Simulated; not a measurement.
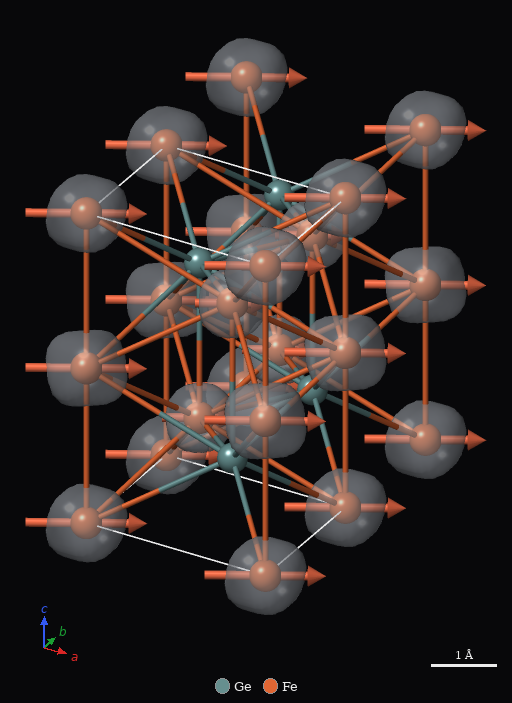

*Fe$_{2}$Ge. Isosurface of the size of the magnetisation density at 0.6 e/Å³ (grey), with the spin moments of the magnetic sites as arrows; seen slightly off an axis.*

Space group P6₃/mmc; a cell that goes back to a database of computed crystals (as listed there, or changed since), not necessarily the ambient phase; computed pressure about −9 GPa in this cell.

Method: Kohn-Sham DFT of a periodic cell, PBEsol, spin-orbit coupling, built-in PAW.

### Describe the magnetic structure.

Spin moments: Fe 1.4 to 2.3 μB. All point the same way (ferromagnetic).

Time and hardware: the PBEsol band structure with spin-orbit coupling behind this took 7.7 min of wall time on 2 threads of AMD EPYC 7R43 (Zen 3). Shared host; development build.
